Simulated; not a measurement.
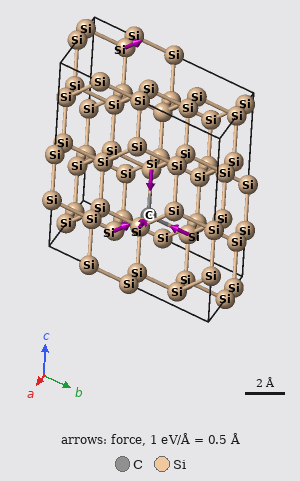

Starting geometry of a defect cell of composition Si$_{31}$C with the computed forces as purple arrows. A ball-and-stick model of the cell of the calculation (origin shifted), seen slightly off an axis.

These are results of DFT PBE, scalar-relativistic, plane waves, PAW, not measurements.

Input file:
```yaml
crystal:
  lattice:
    - [-5.4700936474, -5.4700936474, -5.4700936474]
    - [5.4700936474, 5.4700936474, -5.4700936474]
    - [5.4700936474, -5.4700936474, 5.4700936474]
  atoms:
    - { symbol: C, position: [0.5, 0.75, 0.5] }
    - { symbol: Si, position: [0.5, 0.5, 0.75] }
    - { symbol: Si, position: [0.25, 0.75, 0.75] }
    - { symbol: Si, position: [0.5, 0.25, 0.0] }
    - { symbol: Si, position: [0.25, 0.5, 0.0] }
    - { symbol: Si, position: [0.0, 0.75, 0.0] }
    - { symbol: Si, position: [0.5, 0.0, 0.25] }
    - { symbol: Si, position: [0.25, 0.25, 0.25] }
    - { symbol: Si, position: [0.0, 0.5, 0.25] }
    - { symbol: Si, position: [0.75, 0.75, 0.25] }
    - { symbol: Si, position: [0.25, 0.0, 0.5] }
    - { symbol: Si, position: [0.0, 0.25, 0.5] }
    - { symbol: Si, position: [0.75, 0.5, 0.5] }
    - { symbol: Si, position: [0.0, 0.0, 0.75] }
    - { symbol: Si, position: [0.75, 0.25, 0.75] }
    - { symbol: Si, position: [0.75, 0.0, 0.0] }
    - { symbol: Si, position: [0.5, 0.75, 0.75] }
    - { symbol: Si, position: [0.5, 0.5, 0.0] }
    - { symbol: Si, position: [0.25, 0.75, 0.0] }
    - { symbol: Si, position: [0.5, 0.25, 0.25] }
    - { symbol: Si, position: [0.25, 0.5, 0.25] }
    - { symbol: Si, position: [0.0, 0.75, 0.25] }
    - { symbol: Si, position: [0.5, 0.0, 0.5] }
    - { symbol: Si, position: [0.25, 0.25, 0.5] }
    - { symbol: Si, position: [0.0, 0.5, 0.5] }
    - { symbol: Si, position: [0.75, 0.75, 0.5] }
    - { symbol: Si, position: [0.25, 0.0, 0.75] }
    - { symbol: Si, position: [1.0, 0.25, 0.75] }
    - { symbol: Si, position: [0.75, 0.5, 0.75] }
    - { symbol: Si, position: [0.0, 0.0, 0.0] }
    - { symbol: Si, position: [0.75, 0.25, 0.0] }
    - { symbol: Si, position: [0.75, 1.0, 0.25] }
  host:
    lattice:
      - [0.0, 2.7350468237, 2.7350468237]
      - [2.7350468237, 0.0, 2.7350468237]
      - [2.7350468237, 2.7350468237, 0.0]
    atoms:
      - { symbol: Si, position: [0.25, 0.25, 0.25] }
      - { symbol: Si, position: [0.0, 0.0, 0.0] }
basis:
  ecutwfc: 420
  xc_grid: 2
kpoints:
  mp_grid: { grid: [2, 2, 2], shift: [0.5, 0.5, 0.5] }
hamiltonian:
  xc: pbe
scf:
  occupations: { method: gaussian, width: 0.02 }
output:
  forces: true
  stress: false
  eigenvalues: true
  charged_corrections: { defect_position: [0.5, 0.75, 0.5] }
  write_density: true
  write_potential: true
  elf: true
  volumetric_format: npy
relax:
  adjacent_minimum: "off"
  f_tol: 0.03
  max_steps: 40
```

Launched with:
```bash
dft run input.yaml --threads 8 --pin off --max-ram 16384MiB --backend cpu --events-out ev --progress --plain --runs-dir out
```

> What follows when this structure is relaxed?

It isn't relaxed: the largest force vector, on Si atoms, is 2.26 eV/Å. The atoms end up moving mostly along the starting forces (cosine between the two patterns 0.91). Over 3 accepted moves (4 points after the start) the energy falls by 1.883 eV per cell of the calculation. Largest force component: 1.3 eV/Å at the start, 0.016 eV/Å at the end. 1 step only repeated the SCF at the same geometry. The largest moves, 0.33 Å, are those of Si17, Si21, Si23 and Si26. Si17 goes along −c. C stays in place. The cell doesn't change. Near-neighbour distances that change, for instance: C1–Si17 2.369 → 2.034 Å, Si10–Si26 2.369 → 2.428 Å, Si10–Si22 2.369 → 2.410 Å, Si10–Si18 2.369 → 2.365 Å. Among the angles between lasting bonds that change: Si2–Si17–Si3 109.5° → 102.9°, Si23–Si11–Si24 109.5° → 115.8°, Si3–Si27–Si11 109.5° → 105.3°.

Run time: the PBE relaxation behind this (32 atoms in its input) took 17 s (wall time) on 8 threads of Arm Neoverse V1, with a peak memory of 1 GiB. The machine was shared, and the program was a development build.
